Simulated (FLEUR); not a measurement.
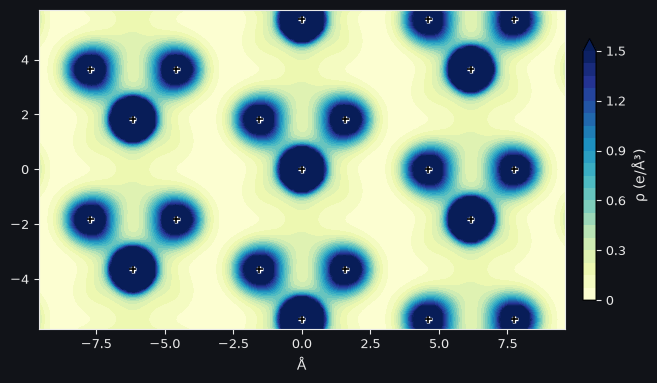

The total electron density on a plane through atoms (crosses mark nuclei in the plane).

Theory: FLEUR, Kohn-Sham DFT of a periodic cell, PBE, all-electron.

Candidates:
A. WS₂, a = 3.16 Å, b = 3.16 Å, c = 18.49 Å, α = 90.00°, β = 90.00°, γ = 120.00°. Space group R3m; not relaxed (largest force 0.6 eV/Å).
B. AlN, a = 4.37 Å, b = 4.37 Å, c = 4.37 Å, α = 90.00°, β = 90.00°, γ = 90.00°. Space group F-43m; a structure from a database of computed crystals, not necessarily the ambient phase.
C. MnPd, a = 3.11 Å, b = 3.11 Å, c = 3.11 Å, α = 90.00°, β = 90.00°, γ = 90.00°. Space group Pm-3m; a structure from a database of computed crystals, not necessarily the ambient phase; spin-polarised.

Which system is this?

Answer. Candidate A: WS₂ on the (110) plane of the conventional cell, which holds W and S. W–S (2.39 Å): ρ is about 0.65 e/Å³ halfway.

Cost: 3 timed runs behind this (PBE single point; inputs of 2 to 3 atoms) needed 23 s to 18 min of wall time each, on one thread of Intel Xeon 6975P-C (Granite Rapids) or Intel Xeon Platinum 8375C (Ice Lake). The hosts were shared, so the times are rough.
